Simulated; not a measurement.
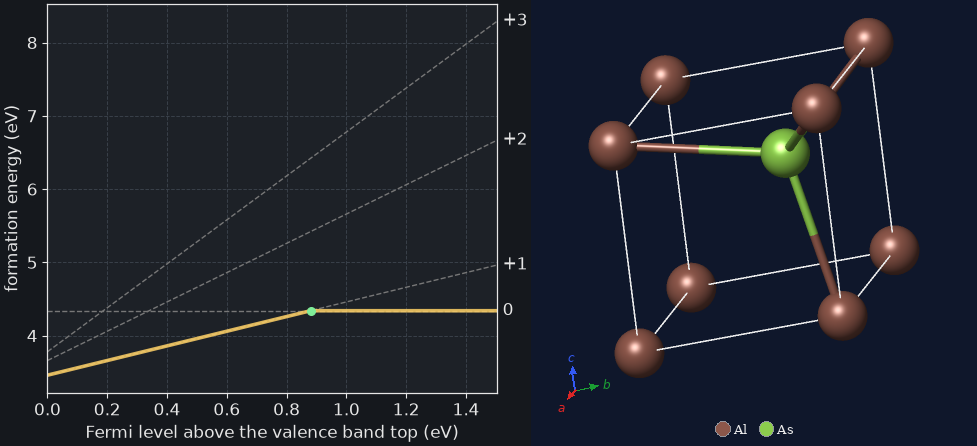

How it was computed, with an electronic-structure code: charge states of a point defect in a periodic supercell, each relaxed, energies over the elements' standard states with the Fermi level at the host's valence band top, point-charge and potential alignment terms added, no band filling term, levels over that top; plane waves with PAW datasets; energies extrapolated to zero smearing. Level: PBE, allowed.

```csv
setting,value
host atoms in supercell,32
wave cutoff,420 eV
k mesh,2×2×2
occupations,Gaussian
smearing width,0.01 eV
k shift,"(0.5, 0.5, 0.5) (mesh steps)"
start displacement,0.06 Å
defect kind,interstitial
added element,B
defect place,"(0.25, 0.25, 0.25) (fraction of the host cell vector)"
host gap,1.504 eV
static dielectric xx yy zz,"(11.56, 11.56, 11.56)"
```

Cell as given: a = 4.050 Å, b = 4.050 Å, c = 4.050 Å, α = 60.00°, β = 60.00°, γ = 60.00°; 2 atoms.

**Figure.** Formation energy of each charge state against the Fermi level for interstitial (added B) in AlAs. The thick line follows the lowest charge state; the axis spans the host's computed gap. The cell is drawn beside the plot.

The stable charge changes at 0.88 eV (+1/0) above the valence band top. Of the charges run, the lowest is +1 at the valence band top, +1 at mid-gap and 0 at the conduction band bottom, 1.50 eV higher. With the Fermi level at mid-gap the formation energy is 4.2 eV against the elements' standard states.

Limits of the calculation: a crossing between the sampled k points may be missed; charged cell in a neutralising background; coarse k mesh; potential alignment in doubt; random start near the defect, other minima possible; small supercell.

Wall time of the runs: PBE single point (32 atoms), 13 s; PBE relaxation (4 runs, 33 atoms), 3.1 to 16 min each. They ran on 4 threads of Arm Neoverse V1. Launch command of the longest: `dft run input.yaml --threads 4 --pin off --max-ram 10240MiB --backend cpu --events-out ev --progress --plain --runs-dir out`. This isn't a like-for-like benchmark. The machines were shared, so the times are rough. The program was a development build.
